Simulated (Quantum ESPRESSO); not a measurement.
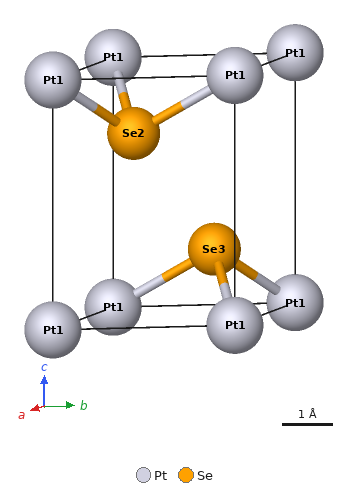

**Figure 1.** The structure (ball-and-stick view of the cell of the calculation, seen slightly off an axis; atoms are numbered from 1 in the order of the input). An atom can appear more than once, as a periodic image. Near neighbours in the periodic cell (some may lie outside the picture): Pt has 6 Se at 2.49 Å; Se has 3 Pt at 2.49 Å.

PtSe₂: relaxation of cell and atoms (part 1 of 3)

System: PtSe₂ (P-3m1, 3 atoms in the cell).
Method: Kohn-Sham DFT of a periodic cell, PBEsol, GBRV 1.5 PBEsol, no spin polarisation (Quantum ESPRESSO 7.5).

The structure derives from an entry of the Crystallography Open Database.

## What the program printed
```
This program is part of the open-source Quantum ESPRESSO suite
     for quantum simulation of materials; please cite
         "P. Giannozzi et al., J. Phys.:Condens. Matter 21 395502 (2009);
         "P. Giannozzi et al., J. Phys.:Condens. Matter 29 465901 (2017);
         "P. Giannozzi et al., J. Chem. Phys. 152 154105 (2020);
          URL
     in publications or presentations arising from this work. More details at

     Message from routine setup:
     using ibrav=0 with symmetry is DISCOURAGED, use correct ibrav instead

     K-points division:     npool     =       2
     Subspace diagonalization in iterative solution of the eigenvalue problem:
     a serial algorithm will be used

     G-vector sticks info
     --------------------
     sticks:   dense  smooth     PW     G-vecs:    dense   smooth      PW
     Sum        1237     613    187                47337    16625    2693

     Using Slab Decomposition

     bravais-lattice index     =            0
     lattice parameter (alat)  =       7.0373  a.u.
     unit-cell volume          =     410.2690 (a.u.)^3
     number of atoms/cell      =            3
     number of atomic types    =            2
     number of electrons       =        28.00
     number of Kohn-Sham states=           21
     kinetic-energy cutoff     =      45.0000  Ry
     charge density cutoff     =     360.0000  Ry
     scf convergence threshold =      6.0E-10
     mixing beta               =       0.5000
     number of iterations used =            8  plain     mixing
     energy convergence thresh.=      1.0E-05
     force convergence thresh. =      4.0E-04
     press convergence thresh. =      3.0E-01
     Exchange-correlation= SLA  PW   PSX  PSC
                           (   1   4  10   8   0   0   0)
     nstep                     =           40

     celldm(1)=   7.037340  celldm(2)=   0.000000  celldm(3)=   0.000000
     celldm(4)=   0.000000  celldm(5)=   0.000000  celldm(6)=   0.000000

     crystal axes: (cart. coord. in units of alat)
               a(1) = (   1.000000   0.000000   0.000000 )
               a(2) = (  -0.500000   0.866025   0.000000 )
               a(3) = (   0.000000   0.000000   1.359291 )

     reciprocal axes: (cart. coord. in units 2 pi/alat)
               b(1) = (  1.000000  0.577350 -0.000000 )
               b(2) = (  0.000000  1.154701  0.000000 )
               b(3) = (  0.000000 -0.000000  0.735678 )

     PseudoPot. # 1 for Pt read from file:
     pt_pbesol_v1.4.uspp.F.UPF
     Pseudo is Ultrasoft + core correction, Zval = 16.0
     Generated by new atomic code, or converted to UPF format
     Using radial grid of  985 points,  6 beta functions with:
                l(1) =   0
                l(2) =   0
                l(3) =   1
                l(4) =   1
                l(5) =   2
                l(6) =   2
     Q(r) pseudized with  8 coefficients,  rinner =    1.300   1.300   1.300
                                                       1.300   1.300

     PseudoPot. # 2 for Se read from file:
     se_pbesol_v1.uspp.F.UPF
     Pseudo is Ultrasoft + core correction, Zval =  6.0
     Generated by new atomic code, or converted to UPF format
     Using radial grid of  877 points,  6 beta functions with:
                l(1) =   0
                l(2) =   0
                l(3) =   1
                l(4) =   1
                l(5) =   2
                l(6) =   2
     Q(r) pseudized with  8 coefficients,  rinner =    1.300   1.300   1.300
                                                       1.300   1.300

     atomic species   valence    mass     pseudopotential
     Pt               16.00   195.08400     Pt( 1.00)
     Se                6.00    78.97100     Se( 1.00)

     12 Sym. Ops., with inversion, found

   Cartesian axes

     site n.     atom                  positions (alat units)
         1        Pt     tau(   1) = (   0.0000000   0.0000000   0.0000000  )
         2        Se     tau(   2) = (   0.5000000   0.2886751   1.0194683  )
         3        Se     tau(   3) = (  -0.0000000   0.5773503   0.3398228  )

     number of k points=    40  Fermi-Dirac smearing, width (Ry)=  0.0037
                       cart. coord. in units 2pi/alat
        k(    1) = (   0.0000000   0.0000000   0.0000000), wk =   0.0062500
        k(    2) = (   0.0000000   0.0000000   0.1471355), wk =   0.0125000
        k(    3) = (   0.0000000   0.0000000   0.2942710), wk =   0.0125000
        k(    4) = (   0.0000000   0.1443376   0.0000000), wk =   0.0375000
        k(    5) = (   0.0000000   0.1443376   0.1471355), wk =   0.0375000
        k(    6) = (   0.0000000   0.1443376   0.2942710), wk =   0.0375000
        k(    7) = (   0.0000000   0.2886751   0.0000000), wk =   0.0375000
        k(    8) = (   0.0000000   0.2886751   0.1471355), wk =   0.0375000
        k(    9) = (   0.0000000   0.2886751   0.2942710), wk =   0.0375000
        k(   10) = (   0.0000000   0.4330127   0.0000000), wk =   0.0375000
        k(   11) = (   0.0000000   0.4330127   0.1471355), wk =   0.0375000
        k(   12) = (   0.0000000   0.4330127   0.2942710), wk =   0.0375000
        k(   13) = (   0.0000000  -0.5773503   0.0000000), wk =   0.0187500
        k(   14) = (   0.0000000  -0.5773503   0.1471355), wk =   0.0375000
        k(   15) = (   0.0000000  -0.5773503   0.2942710), wk =   0.0375000
        k(   16) = (   0.1250000   0.2165064   0.0000000), wk =   0.0375000
        k(   17) = (   0.1250000   0.2165064   0.1471355), wk =   0.0750000
        k(   18) = (   0.1250000   0.2165064   0.2942710), wk =   0.0750000
        k(   19) = (   0.1250000   0.3608439   0.0000000), wk =   0.0750000
        k(   20) = (   0.1250000   0.3608439   0.1471355), wk =   0.0750000
        k(   21) = (   0.1250000   0.3608439   0.2942710), wk =   0.0750000
        k(   22) = (   0.1250000   0.5051815   0.0000000), wk =   0.0750000
        k(   23) = (   0.1250000   0.5051815   0.1471355), wk =   0.0750000
        k(   24) = (   0.1250000   0.5051815   0.2942710), wk =   0.0750000
        k(   25) = (   0.2500000   0.4330127   0.0000000), wk =   0.0375000
        k(   26) = (   0.2500000   0.4330127   0.1471355), wk =   0.0750000
        k(   27) = (   0.2500000   0.4330127   0.2942710), wk =   0.0750000
        k(   28) = (   0.2500000   0.5773503   0.0000000), wk =   0.0375000
        k(   29) = (   0.2500000   0.5773503   0.1471355), wk =   0.0750000
        k(   30) = (   0.2500000   0.5773503   0.2942710), wk =   0.0750000
        k(   31) = (   0.0000000   0.1443376  -0.1471355), wk =   0.0375000
        k(   32) = (   0.0000000   0.1443376  -0.2942710), wk =   0.0375000
        k(   33) = (   0.0000000   0.2886751  -0.1471355), wk =   0.0375000
        k(   34) = (   0.0000000   0.2886751  -0.2942710), wk =   0.0375000
        k(   35) = (   0.0000000   0.4330127  -0.1471355), wk =   0.0375000
        k(   36) = (   0.0000000   0.4330127  -0.2942710), wk =   0.0375000
        k(   37) = (  -0.1250000   0.3608439  -0.1471355), wk =   0.0750000
        k(   38) = (  -0.1250000   0.3608439  -0.2942710), wk =   0.0750000
        k(   39) = (  -0.1250000   0.5051815  -0.1471355), wk =   0.0750000
        k(   40) = (  -0.1250000   0.5051815  -0.2942710), wk =   0.0750000

     Dense  grid:    47337 G-vectors     FFT dimensions: (  45,  45,  60)

     Smooth grid:    16625 G-vectors     FFT dimensions: (  32,  32,  45)

     Initial potential from superposition of free atoms

     starting charge      27.4999, renormalised to      28.0000

     negative rho (up, down):  1.832E-01 0.000E+00
     Starting wfcs are   20 randomized atomic wfcs +    1 random wfcs

     Self-consistent Calculation

     iteration #  1     ecut=    45.00 Ry     beta= 0.50
     Davidson diagonalization with overlap
     ethr =  1.00E-02,  avg # of iterations =  5.0

     negative rho (up, down):  1.692E-01 0.000E+00

     total energy              =    -296.24454376 Ry
     estimated scf accuracy    <       2.09204640 Ry

     iteration #  2     ecut=    45.00 Ry     beta= 0.50
     Davidson diagonalization with overlap
     ethr =  7.47E-03,  avg # of iterations =  2.0

     negative rho (up, down):  1.731E-01 0.000E+00

     total energy              =    -296.88618678 Ry
     estimated scf accuracy    <       2.79850027 Ry

     iteration #  3     ecut=    45.00 Ry     beta= 0.50
     Davidson diagonalization with overlap
     ethr =  7.47E-03,  avg # of iterations =  1.9

     negative rho (up, down):  1.720E-01 0.000E+00

     total energy              =    -297.24344709 Ry
     estimated scf accuracy    <       0.03055405 Ry

     iteration #  4     ecut=    45.00 Ry     beta= 0.50
     Davidson diagonalization with overlap
     ethr =  1.09E-04,  avg # of iterations =  3.0

     negative rho (up, down):  1.714E-01 0.000E+00

     total energy              =    -297.25040170 Ry
     estimated scf accuracy    <       0.00295678 Ry

     iteration #  5     ecut=    45.00 Ry     beta= 0.50
     Davidson diagonalization with overlap
     ethr =  1.06E-05,  avg # of iterations =  3.9

     negative rho (up, down):  1.715E-01 0.000E+00

     total energy              =    -297.25065814 Ry
     estimated scf accuracy    <       0.00005989 Ry

     iteration #  6     ecut=    45.00 Ry     beta= 0.50
     Davidson diagonalization with overlap
     ethr =  2.14E-07,  avg # of iterations =  5.8

     negative rho (up, down):  1.715E-01 0.000E+00

     total energy              =    -297.25072532 Ry
     estimated scf accuracy    <       0.00001210 Ry

     iteration #  7     ecut=    45.00 Ry     beta= 0.50
     Davidson diagonalization with overlap
     ethr =  4.32E-08,  avg # of iterations =  2.0

     negative rho (up, down):  1.715E-01 0.000E+00

     total energy              =    -297.25072806 Ry
     estimated scf accuracy    <       0.00000170 Ry

     iteration #  8     ecut=    45.00 Ry     beta= 0.50
     Davidson diagonalization with overlap
     ethr =  6.09E-09,  avg # of iterations =  3.0

     negative rho (up, down):  1.715E-01 0.000E+00

     total energy              =    -297.25072860 Ry
     estimated scf accuracy    <       0.00000011 Ry

     iteration #  9     ecut=    45.00 Ry     beta= 0.50
     Davidson diagonalization with overlap
     ethr =  3.97E-10,  avg # of iterations =  4.2

     negative rho (up, down):  1.715E-01 0.000E+00

     total energy              =    -297.25072866 Ry
     estimated scf accuracy    <       0.00000001 Ry

     iteration # 10     ecut=    45.00 Ry     beta= 0.50
     Davidson diagonalization with overlap
     ethr =  4.45E-11,  avg # of iterations =  3.0

     negative rho (up, down):  1.715E-01 0.000E+00

     End of self-consistent calculation

          k = 0.0000 0.0000 0.0000 (  2091 PWs)   bands (ev):

   -42.7837 -42.7837 -42.6970  -4.6630  -1.8138   3.8503   4.5695   4.5695
     7.0482   7.0482   8.4980  10.0156  10.0156  11.4916  12.5442  12.5442
    14.5775  15.1702  18.3169  18.3169  22.7812

          k = 0.0000 0.0000 0.1471 (  2103 PWs)   bands (ev):

   -42.7837 -42.7837 -42.6971  -4.5166  -2.1644   4.3747   4.5872   4.5872
     7.0367   7.0367   8.4577   9.8499   9.8499  10.6315  12.8340  12.8340
    14.8876  16.0309  18.1806  18.1806  21.6775

          k = 0.0000 0.0000 0.2943 (  2090 PWs)   bands (ev):

   -42.7837 -42.7837 -42.6971  -4.1753  -2.7889   4.6165   4.6165   5.3923
     7.0197   7.0197   8.2097   9.5197   9.6184   9.6184  13.3096  13.3096
    15.6179  17.1557  17.8676  17.8676  20.1995

          k = 0.0000 0.1443 0.0000 (  2117 PWs)   bands (ev):

   -42.7855 -42.7841 -42.6968  -4.4863  -1.8925   4.0572   4.6814   4.6948
     6.7918   6.9322   8.1467   9.4914   9.8452  10.9815  12.3413  12.5940
    15.6117  16.1158  17.8488  18.8780  20.7811

          k = 0.0000 0.1443 0.1471 (  2092 PWs)   bands (ev):

   -42.7855 -42.7841 -42.6968  -4.3459  -2.1910   4.2302   4.6675   4.9716
     6.7085   6.9403   8.1110   9.2124  10.0341  11.1338  12.2347  12.2614
    15.7158  16.1887  18.1469  19.2838  19.6888

          k = 0.0000 0.1443 0.2943 (  2097 PWs)   bands (ev):

   -42.7855 -42.7841 -42.6968  -4.0100  -2.7628   4.4303   4.6996   5.5407
     6.6962   6.9007   8.1382   8.8027   9.8294  10.5685  12.4109  12.6009
    15.9240  16.7448  18.5516  18.9579  19.0118

          k = 0.0000 0.2887 0.0000 (  2097 PWs)   bands (ev):

   -42.7898 -42.7852 -42.6961  -3.9985  -2.0938   4.5591   4.9522   5.0693
     5.8329   6.7725   7.5945   8.9546   9.2534   9.7827  12.3682  12.8892
    15.8008  17.4152  18.7245  19.2382  19.4101

          k = 0.0000 0.2887 0.1471 (  2102 PWs)   bands (ev):

   -42.7898 -42.7852 -42.6961  -3.8910  -2.2472   4.1802   4.8901   5.4040
     5.7904   6.8320   7.6177   9.2655   9.5712  10.8041  11.2903  12.2177
    15.2408  16.7925  18.8156  20.2655  20.3350

          k = 0.0000 0.2887 0.2943 (  2107 PWs)   bands (ev):

   -42.7898 -42.7852 -42.6962  -3.5877  -2.6743   4.1843   4.8975   5.1913
     6.2977   6.7903   7.6781   9.6314   9.7170  10.1701  11.3597  12.0101
    15.1098  16.9365  18.8234  20.4727  20.5543

          k = 0.0000 0.4330 0.0000 (  2101 PWs)   bands (ev):

   -42.7941 -42.7862 -42.6955  -3.3432  -2.3666   4.1962   5.1794   5.4316
     6.0097   6.9311   7.3762   8.2688   8.3984   8.7329  11.9561  13.2751
    15.6942  17.2306  18.2987  18.7028  20.5078

          k = 0.0000 0.4330 0.1471 (  2084 PWs)   bands (ev):

   -42.7941 -42.7862 -42.6955  -3.3242  -2.3374   3.8541   4.9451   5.0763
     6.4310   7.0582   7.4682   8.4795   8.6021   9.6773  11.3885  12.6236
    15.2164  16.2236  19.5372  20.1712  20.5705

          k = 0.0000 0.4330 0.2943 (  2095 PWs)   bands (ev):

   -42.7941 -42.7862 -42.6955  -3.1462  -2.5175   3.7205   4.7477   5.0182
     6.5794   7.0765   7.6196   8.2170   8.8989  10.2053  11.6943  12.0384
    15.0572  16.0671  19.4363  20.8429  21.0326

          k = 0.0000-0.5774 0.0000 (  2054 PWs)   bands (ev):

   -42.7959 -42.7867 -42.6952  -2.7933  -2.7170   3.6943   5.2392   5.7283
     6.8045   7.3403   7.5174   7.5708   7.6482   8.0907  11.7219  13.4426
    15.8159  16.8211  18.0735  18.3888  22.2949

          k = 0.0000-0.5774 0.1471 (  2076 PWs)   bands (ev):

   -42.7959 -42.7867 -42.6952  -2.8662  -2.6032   3.5845   5.1612   5.4524
     6.5227   7.4602   7.5532   7.7574   7.7592   8.5842  12.2565  12.9271
    15.1638  16.2782  19.2349  19.6486  20.8986

          k = 0.0000-0.5774 0.2943 (  2094 PWs)   bands (ev):

   -42.7959 -42.7867 -42.6952  -2.9118  -2.4894   3.3894   5.0519   5.1999
     6.1805   7.5239   7.5563   7.8369   8.1423   9.5158  12.1881  12.6484
    15.1567  15.9878  18.6327  20.8281  20.9044

          k = 0.1250 0.2165 0.0000 (  2101 PWs)   bands (ev):

   -42.7883 -42.7851 -42.6963  -4.1536  -2.0298   4.4336   4.8853   4.9139
     6.3422   6.5537   7.7143   9.1136   9.1185  10.7823  12.0660  12.6299
    16.5492  16.7741  18.0634  19.3152  19.8657

          k = 0.1250 0.2165 0.1471 (  2103 PWs)   bands (ev):
```

The PBEsol cell relaxation behind this (3 atoms in its input) needed 7.6 min on 2 MPI ranks of Intel Xeon at 2.5 GHz (Skylake/Cascade Lake). Launch command: `OMP_NUM_THREADS=1 mpirun -n 2 pw.x -nk 2 -in pw.in > pw.out`. The host was shared with other jobs, which can slow a run.
